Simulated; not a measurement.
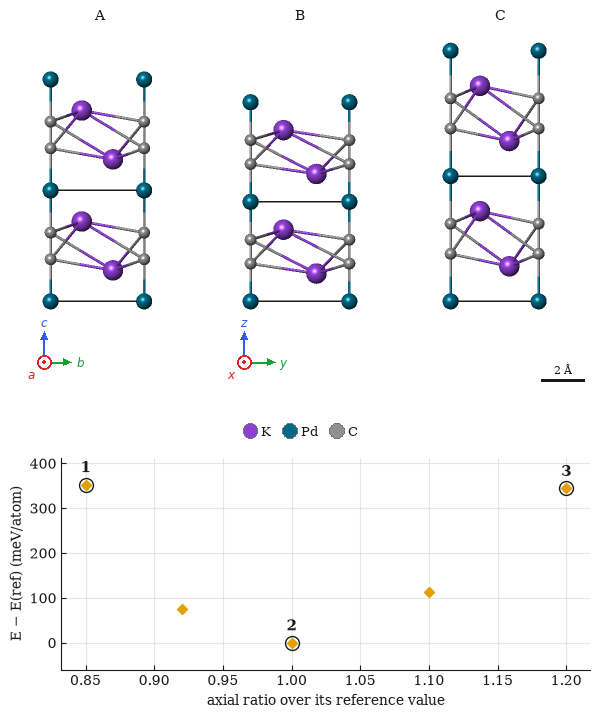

A scan of crystalline K₂PdC₂ (P-3m1): the ratio of the cell's length along z to its lengths across, counted as 1 for the reference, is changed at fixed volume (a c/a path), with the atoms kept at their fractional coordinates. x, y and z are the Cartesian axes of the input. The frames are shuffled; the numbered points of the plot belong to them. Style: ball-and-stick. Shown: the cell of the calculation, repeated 2 × 1 × 2 with one cell outlined, along the a axis.

Computed with an electronic-structure code, DFT LDA, scalar-relativistic, plane waves, PAW. Settings: plane-wave cutoff 420 eV; k-point mesh 9 × 9 × 6; occupations gaussian; smearing width 0.05 eV; no spin polarisation. Energies (free energies at the smearing named) are counted from the cell as listed in its source, which wasn't relaxed.

### Match the frames to the points.

Point 1 is frame B (the relative ratio 0.85, 353 meV/atom); 2 is frame A (the relative ratio 1.00, 0 meV/atom); 3 is frame C (the relative ratio 1.20, 344 meV/atom). Of the computed points the lowest is at the relative ratio 1.00, 0 meV/atom. At the ends of the scan the energy is 353 meV/atom (0.85) and 344 meV/atom (1.20). The unrelaxed reference is under a pressure of −2.6 GPa. The distortion keeps the space group P-3m1. At the relative ratio 1.20 the cell of the drawing goes a 5.118 → 4.816 Å, b 5.118 → 4.816 Å, c 5.258 → 5.938 Å.

Time and hardware: 5 of the runs behind this (LDA single point; inputs of 5 atoms) took 4.9 to 5.3 s of wall time each (median 5 s), on one thread (processor not recorded). The program was a development build.
